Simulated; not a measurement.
Single-point calculation of GaAs

- system: GaAs (F-43m, 16 atoms in the cell)
- method: DFT LDA, scalar-relativistic, plane waves, PAW, no spin polarisation

The structure derives from a Materials Project entry. It belongs to a series of runs on one base structure; here: the perfect crystal in a cell of 16 atoms. Figures and captions count atoms from 1; the log counts them from 0 in places.

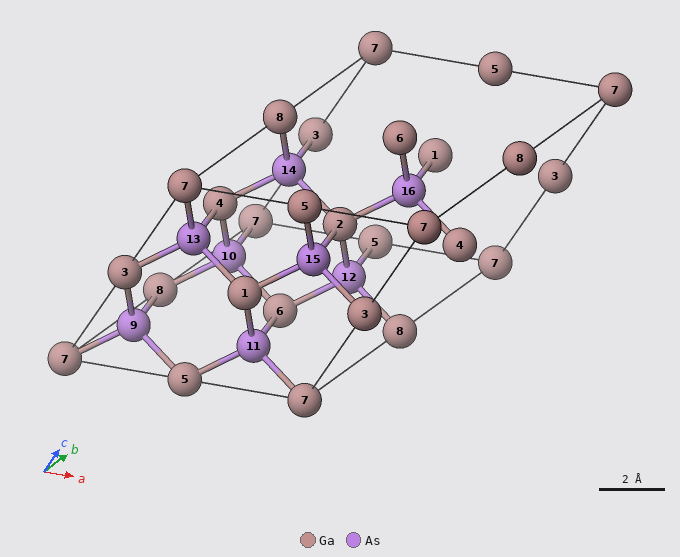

The input geometry (ball-and-stick view of the cell of the calculation, seen at an oblique angle; atoms are numbered from 1 in the order of the input).

### The input
```yaml
crystal:
  lattice:
    - [0.0, 5.6033815718, -5.6033815718]
    - [5.6033815718, 5.6033815718, 0.0]
    - [5.6033815718, 0.0, -5.6033815718]
  atoms:
    - { symbol: Ga, position: [0.5, 0.0, 0.5] }
    - { symbol: Ga, position: [0.5, 0.5, 0.5] }
    - { symbol: Ga, position: [0.0, 0.0, 0.5] }
    - { symbol: Ga, position: [0.0, 0.5, 0.5] }
    - { symbol: Ga, position: [0.5, 0.0, 0.0] }
    - { symbol: Ga, position: [0.5, 0.5, 0.0] }
    - { symbol: Ga, position: [0.0, 0.0, 0.0] }
    - { symbol: Ga, position: [0.0, 0.5, 0.0] }
    - { symbol: As, position: [0.125, 0.125, 0.125] }
    - { symbol: As, position: [0.125, 0.625, 0.125] }
    - { symbol: As, position: [0.625, 0.125, 0.125] }
    - { symbol: As, position: [0.625, 0.625, 0.125] }
    - { symbol: As, position: [0.125, 0.125, 0.625] }
    - { symbol: As, position: [0.125, 0.625, 0.625] }
    - { symbol: As, position: [0.625, 0.125, 0.625] }
    - { symbol: As, position: [0.625, 0.625, 0.625] }
basis:
  ecutwfc: 420
  xc_grid: 2
kpoints:
  mp_grid: { grid: [3, 3, 3], shift: [0.0, 0.0, 0.0] }
hamiltonian:
  xc: lda
scf:
  occupations: { method: gaussian, width: 0.02 }
output:
  forces: true
  stress: true
  eigenvalues: true
  write_density: true
  write_potential: true
  elf: true
  volumetric_format: npy
```

Hardware: 4 threads of Intel Xeon @ 2.70GHz, 189 GiB of memory available, shared host.

Launched with:
```bash
dft run input.yaml --threads 4 --pin off --max-ram 8192MiB --backend cpu --events-out ev --progress --plain --runs-dir out
```

### What the program printed
```
Engine: dft, x86_64-unknown-linux-gnu
Pseudopotentials: kind: paw
Pseudopotential: Ga, paw, valence charge 13, recommended cutoff 420 eV (normal), Ga.paw
Pseudopotential: As, paw, valence charge 15, recommended cutoff 420 eV (normal), As.paw
Functional definition: SPW92
  exchange = slater_x
  correlation = pw_c
Crystal: 16 atoms, lattice volume = 351.869 Å³
Basis set: ecut = 420 eV, 6855 PW (Γ), exchange–correlation on 108×108×108 points (8 copies of the dense FFT grid, shifted against one another)
Bands: 135, of which v1, the nominal top of the filled ones, is band 112 counted from 1 (111 counted from 0)
Symmetry: 192 space group operations
Space group: F-43m (ITA 216), of the structure as read, at distance tolerance 7.1e-5 Å
k-points: 4 of 27 (time reversal used)
Non-local potential: Ga, projectors of the file, l = 0: 2, l = 1: 2, l = 2: 3, l = 3: 1
Non-local potential: As, projectors of the file, l = 0: 2, l = 1: 2, l = 2: 3, l = 3: 1
PAW form: soft (Blöchl's): semilocal exchange-correlation on the pseudo side does not see the compensation charge
PAW frozen core: Ga, regenerated for the run's functional, and the local potential with it (the file was generated under x = pbe(κ = 0.804, μ = 0.2195149727645171), c = pbe(β = 0.06672455060314922))
PAW frozen core: As, regenerated for the run's functional, and the local potential with it (the file was generated under x = pbe(κ = 0.804, μ = 0.2195149727645171), c = pbe(β = 0.06672455060314922))
PAW one-centre angular grid: Ga, 590 points (default); XC on 64 Gauss nodes
PAW one-centre angular grid: As, 590 points (default); XC on 64 Gauss nodes
Initial density: superposition of atomic densities (neutral atoms: chi_scale 0, normalization atom), corrected by the library's trained network
Initial wavefunctions: pseudopotential atomic-orbital guess
Functional: x = slater, c = lda
SCF iter   1: F=—  HF=-67850.184909 eV  |F-HF|=—  |Δ(HF+E_count)|=         —  Δρ=4.69e-3  dr2=4.43e-2  ethr=1.77e-3  ⟨swp⟩=6.0  Hψ=1796  notcnv=0  defer=1
preconditioner: auto → Resta (q_TF=auto, 2.530 Å⁻¹)  ε∞=3.6  [insulator: Δε(μ)=0.459 eV  Ē_g=14.605 eV  σ=0.020 eV  W_gap=1.00  n_scr=112 (ndim 8)  ℏωp=23.8 eV  f_vac=0.078  D(μ)=0.00/eV (n_scr^D=0)  ε∞_Penn≈3.6]
SCF iter   2: F=—  HF=-67850.162745 eV  |F-HF|=—  |Δ(HF+E_count)|=   2.22e-2  Δρ=2.62e-3  dr2=1.20e-2  ethr=1.98e-5  ⟨swp⟩=3.0  Hψ=1096  notcnv=0  defer=68
SCF iter   3: F=—  HF=-67850.161360 eV  |F-HF|=—  |Δ(HF+E_count)|=   1.39e-3  Δρ=5.12e-4  dr2=8.10e-4  ethr=5.34e-6  ⟨swp⟩=3.0  Hψ=773  notcnv=0  defer=68
SCF iter   4: F=—  HF=-67850.161338 eV  |F-HF|=—  |Δ(HF+E_count)|=   2.19e-5  Δρ=1.80e-4  dr2=1.25e-4  ethr=3.62e-7  ⟨swp⟩=2.0  Hψ=918  notcnv=0  defer=68
SCF iter   5: F=—  HF=-67850.161198 eV  |F-HF|=—  |Δ(HF+E_count)|=   1.40e-4  Δρ=9.12e-5  dr2=2.92e-5  ethr=5.57e-8  ⟨swp⟩=2.0  Hψ=760  notcnv=0  defer=68
SCF iter   6: F=—  HF=-67850.161187 eV  |F-HF|=—  |Δ(HF+E_count)|=   1.14e-5  Δρ=1.75e-5  dr2=1.23e-6  ethr=1.30e-8  ⟨swp⟩=2.0  Hψ=760  notcnv=0  defer=68
SCF iter   7: F=-67850.161186 eV  HF=-67850.161186 eV  |F-HF|=3.49e-8  |Δ(HF+E_count)|=   2.29e-7  Δρ=4.53e-6  dr2=6.73e-8  ethr=4.46e-11  ⟨swp⟩=11.2  Hψ=4165  notcnv=0
SCF 1 converged in 7 iterations: F = -67850.161186 eV  dr2 = 6.73e-8
  greatest PAW one-centre occupation: 0.999 electrons in one spin orbital (limit 2), on the As atom at site 15 (counted from 0), in its partial waves of l = 2
SCF converged after 7 iterations
Free energy (F): -67850.161186 eV
Harris-Foulkes:  -67850.161186 eV  (|F-HF|=3.49e-8)
Internal energy: -67850.161186 eV  (E = F + TS)
E sigma→0 (E₀):  -67850.161186 eV
Fermi energy:    8.489765 eV
--- Per-component energies (eV) ---
  E_band       = -2518.219614
  E_kinetic    = 1768.076268
  E_local      = -31105.068680  (includes V_loc(G=0)·N_el)
  E_nonlocal   = -1907.712773
  E_hartree    = 15668.763697
  E_xc         = -1186.271592
  E_vxc        = -1110.954086  (∫ρ·V_xc dr)
  E_paw        = -29334.677798  (= ΣΔE_a)
  E_vpaw       = -1500.096480  (= ΣTr[D̂ρ^β])
  E_aug_tail   = -0.000853  (compensation charges beyond the density's cutoff)
  E_ewald      = -21783.699134
  E_core_change = 30.429680  (= ΣΔE_core)
  E_smearing   = -0.000000  (= −TS)
  E_closure    = -0.000000  (closes the sum)
  Σ components = -67850.161186   (vs F -67850.161186, Δ=0.00e0)
--- Forces (eV/Å), atoms counted from 1 ---
  atom   1  Ga     0.00000000     0.00000000    -0.00000000
  atom   2  Ga     0.00000000     0.00000000    -0.00000000
  atom   3  Ga     0.00000000     0.00000000    -0.00000000
  atom   4  Ga     0.00000000     0.00000000    -0.00000000
  atom   5  Ga     0.00000000     0.00000000    -0.00000000
  atom   6  Ga     0.00000000    -0.00000000    -0.00000000
  atom   7  Ga     0.00000000     0.00000000    -0.00000000
  atom   8  Ga     0.00000000     0.00000000     0.00000000
  atom   9  As    -0.00000000    -0.00000000     0.00000000
  atom  10  As    -0.00000000    -0.00000000     0.00000000
  atom  11  As    -0.00000000     0.00000000    -0.00000000
  atom  12  As    -0.00000000     0.00000000    -0.00000000
  atom  13  As    -0.00000000    -0.00000000    -0.00000000
  atom  14  As    -0.00000000    -0.00000000     0.00000000
  atom  15  As    -0.00000000    -0.00000000    -0.00000000
  atom  16  As    -0.00000000     0.00000000     0.00000000
  max |Σ_I F_I| component: 1.26e-15 eV/Å
--- Stress (GPa, compression-positive) ---
       -0.046705       0.000000      -0.000000
       -0.000000      -0.046705      -0.000000
       -0.000000       0.000000      -0.046705
  P = ⅓ Tr σ = -0.0467 GPa (-0.467 kbar)
--- Band table (eV) ---
  k-point 0: bands = ["-27.0682", "-27.0682", "-27.0682", "-27.0672", "-27.0672", "-27.0672", "-27.0669", "-27.0669", "-27.0669", "-27.0669", "-27.0663", "-27.0663", "-27.0663", "-27.0663", "-27.0663", "-27.0663", "-27.0663", "-27.0663", "-27.0652", "-27.0652", "-27.0652", "-27.0652", "-27.0652", "-27.0652", "-27.0567", "-27.0567", "-27.0567", "-27.0562", "-27.0562", "-27.0559", "-27.0559", "-27.0559", "-27.0559", "-27.0559", "-27.0559", "-27.0559", "-27.0559", "-27.0551", "-27.0551", "-27.0551", "-6.8354", "-6.8354", "-6.8354", "-6.8021", "-6.8021", "-6.8021", "-6.8021", "-6.7141", "-6.7141", "-6.7141", "-6.6931", "-6.6931", "-6.6931", "-6.6931", "-6.6931", "-6.6931", "-6.6931", "-6.6931", "-6.6604", "-6.6604", "-6.6604", "-6.6604", "-6.6604", "-6.6604", "-6.6585", "-6.6585", "-6.6585", "-6.6297", "-6.6297", "-6.6256", "-6.6256", "-6.6256", "-6.6256", "-6.6256", "-6.6256", "-6.6256", "-6.6256", "-6.6165", "-6.6165", "-6.6165", "-4.7308", "-2.8880", "-2.8880", "-2.8880", "-2.8880", "-2.1177", "-2.1177", "-2.1177", "1.2439", "1.2439", "1.2439", "1.4058", "1.4058", "1.4058", "1.4058", "5.4662", "5.4662", "5.4662", "5.4662", "5.4662", "5.4662", "7.0620", "7.0620", "7.0620", "7.0620", "7.0620", "7.0620", "7.0620", "7.0620", "8.2485", "8.2485", "8.2485", "8.7302", "9.1651", "9.1651", "9.1651", "9.1651", "9.5416", "9.5416", "9.5416", "9.7858", "9.7858", "9.7858", "11.9352", "11.9352", "11.9352", "12.8473", "12.8473", "12.8473", "12.8473", "12.8473", "12.8473", "12.8473", "12.8473", "15.6737"]
  k-point 1: bands = ["-27.0678", "-27.0678", "-27.0678", "-27.0671", "-27.0670", "-27.0670", "-27.0670", "-27.0670", "-27.0670", "-27.0670", "-27.0665", "-27.0665", "-27.0662", "-27.0662", "-27.0662", "-27.0660", "-27.0660", "-27.0660", "-27.0656", "-27.0656", "-27.0656", "-27.0654", "-27.0654", "-27.0654", "-27.0565", "-27.0565", "-27.0565", "-27.0561", "-27.0561", "-27.0561", "-27.0561", "-27.0561", "-27.0560", "-27.0560", "-27.0557", "-27.0557", "-27.0557", "-27.0553", "-27.0553", "-27.0553", "-6.8240", "-6.8240", "-6.8240", "-6.8065", "-6.8065", "-6.8065", "-6.7828", "-6.7393", "-6.7076", "-6.7076", "-6.6970", "-6.6970", "-6.6887", "-6.6887", "-6.6887", "-6.6842", "-6.6842", "-6.6842", "-6.6725", "-6.6725", "-6.6725", "-6.6676", "-6.6676", "-6.6676", "-6.6494", "-6.6494", "-6.6494", "-6.6340", "-6.6340", "-6.6340", "-6.6299", "-6.6299", "-6.6281", "-6.6281", "-6.6243", "-6.6243", "-6.6243", "-6.6199", "-6.6199", "-6.6199", "-4.3984", "-3.5376", "-2.7542", "-2.7542", "-2.7542", "-2.3870", "-2.3870", "-2.3870", "1.6737", "1.6737", "1.6737", "1.6741", "1.6741", "1.6741", "2.7141", "4.8341", "4.8341", "4.8341", "5.4567", "5.5002", "5.5002", "5.5002", "5.7750", "5.7750", "5.7750", "6.5424", "6.5424", "6.5424", "7.2837", "7.2837", "7.8495", "7.8495", "9.3877", "9.8383", "9.9672", "9.9672", "9.9672", "10.5106", "10.5106", "10.5106", "11.5076", "11.5076", "11.5076", "12.5003", "12.5003", "12.6645", "12.6645", "12.6645", "12.9034", "12.9171", "12.9171", "14.0213", "14.0213", "14.0213", "15.2690"]
  k-point 2: bands = ["-27.0679", "-27.0675", "-27.0675", "-27.0675", "-27.0668", "-27.0668", "-27.0668", "-27.0668", "-27.0667", "-27.0667", "-27.0664", "-27.0664", "-27.0664", "-27.0664", "-27.0662", "-27.0662", "-27.0662", "-27.0662", "-27.0659", "-27.0659", "-27.0657", "-27.0657", "-27.0652", "-27.0652", "-27.0566", "-27.0565", "-27.0565", "-27.0563", "-27.0559", "-27.0559", "-27.0559", "-27.0559", "-27.0559", "-27.0559", "-27.0559", "-27.0559", "-27.0559", "-27.0554", "-27.0553", "-27.0553", "-6.8254", "-6.8254", "-6.8111", "-6.7993", "-6.7993", "-6.7993", "-6.7993", "-6.7524", "-6.7012", "-6.7012", "-6.6901", "-6.6901", "-6.6901", "-6.6901", "-6.6884", "-6.6884", "-6.6884", "-6.6884", "-6.6749", "-6.6749", "-6.6743", "-6.6743", "-6.6658", "-6.6658", "-6.6504", "-6.6458", "-6.6458", "-6.6356", "-6.6303", "-6.6303", "-6.6303", "-6.6303", "-6.6286", "-6.6286", "-6.6286", "-6.6286", "-6.6264", "-6.6226", "-6.6226", "-6.6198", "-4.2879", "-3.1134", "-2.9926", "-2.9926", "-2.9926", "-2.9926", "-2.0699", "-2.0699", "1.3861", "1.3861", "2.1087", "2.1087", "2.1087", "2.1087", "2.7650", "4.7620", "4.7620", "4.9024", "4.9024", "5.2922", "5.2922", "5.2922", "5.2922", "5.4742", "5.9326", "5.9326", "6.9984", "6.9984", "6.9984", "6.9984", "7.1878", "7.1878", "9.6820", "10.6713", "10.6713", "10.6713", "10.6713", "10.7016", "10.7861", "11.3270", "11.4203", "11.4203", "11.6557", "11.6557", "12.9152", "12.9152", "12.9152", "12.9152", "13.5337", "13.5337", "13.5527", "13.5527", "13.5527", "13.5527", "15.3652"]
  k-point 3: bands = ["-27.0674", "-27.0674", "-27.0673", "-27.0673", "-27.0671", "-27.0671", "-27.0668", "-27.0668", "-27.0667", "-27.0665", "-27.0665", "-27.0665", "-27.0663", "-27.0663", "-27.0662", "-27.0662", "-27.0661", "-27.0661", "-27.0660", "-27.0657", "-27.0657", "-27.0657", "-27.0655", "-27.0655", "-27.0563", "-27.0563", "-27.0563", "-27.0563", "-27.0562", "-27.0562", "-27.0562", "-27.0562", "-27.0559", "-27.0557", "-27.0557", "-27.0556", "-27.0556", "-27.0556", "-27.0556", "-27.0556", "-6.8163", "-6.8160", "-6.8160", "-6.8079", "-6.8079", "-6.7859", "-6.7859", "-6.7689", "-6.7001", "-6.6966", "-6.6918", "-6.6918", "-6.6891", "-6.6891", "-6.6845", "-6.6845", "-6.6839", "-6.6839", "-6.6816", "-6.6773", "-6.6773", "-6.6733", "-6.6721", "-6.6721", "-6.6413", "-6.6413", "-6.6389", "-6.6388", "-6.6388", "-6.6385", "-6.6385", "-6.6330", "-6.6278", "-6.6266", "-6.6263", "-6.6263", "-6.6238", "-6.6238", "-6.6236", "-6.6236", "-3.8828", "-3.5915", "-3.5915", "-2.8481", "-2.8481", "-2.3160", "-2.3148", "-2.3148", "1.5787", "1.5787", "1.6198", "2.3000", "2.3000", "3.3874", "3.3874", "4.0248", "4.1069", "4.4339", "4.4339", "4.8976", "4.8976", "5.6818", "5.6818", "6.0542", "6.1073", "6.1073", "6.2140", "6.3027", "6.3027", "6.6124", "6.6124", "7.6998", "10.3774", "10.6801", "10.6801", "10.8184", "11.6403", "11.6403", "11.8351", "11.8351", "11.9983", "11.9983", "12.0642", "12.0642", "12.5189", "12.5189", "12.6893", "12.8042", "13.2646", "13.2646", "13.8396", "13.8396", "13.8634", "14.1380", "14.3393"]
```

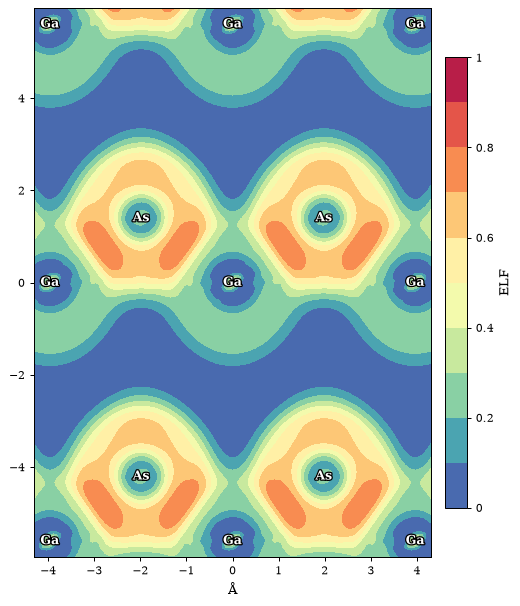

ELF on the (011̄) plane of the calculation cell. The section cuts through Ga and As sites. The strong features right at Ga lie inside the PAW spheres (semicore, d or f shells) and say nothing about bonding. The plotted fields are those of the smooth pseudo-waves, so they aren't physical inside the PAW spheres.

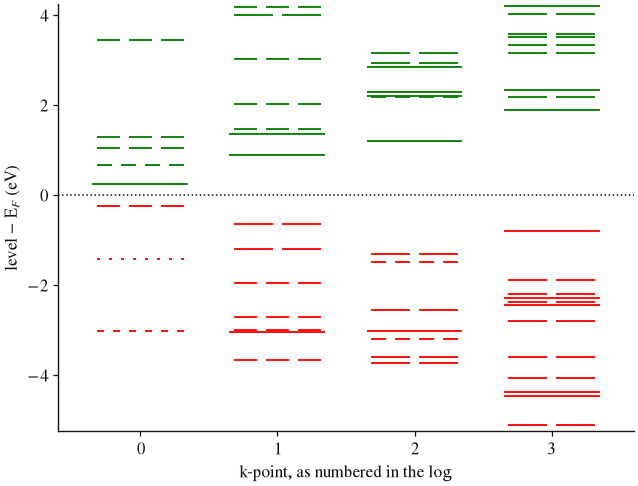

Kohn–Sham levels near the Fermi level (dotted) at the few k-points that the log prints; levels within 0.02 eV of each other stand side by side. Among these points the highest filled and lowest empty levels are 0.48 eV apart, which is the gap on the mesh.

### Results in brief

```tsv
quantity	value
outcome	converged
space group (tolerance 0.01 Å)	F-43m (216)
electrons treated	224
free energy	−67850.1612 eV
Fermi energy	8.490 eV
gap on the k-point mesh	0.48 eV
pressure	−0.05 GPa
largest force (length of the vector)	under 0.001 eV/Å
wall time	12 s (CPU time 34 s)
peak memory	1.1 GiB
```
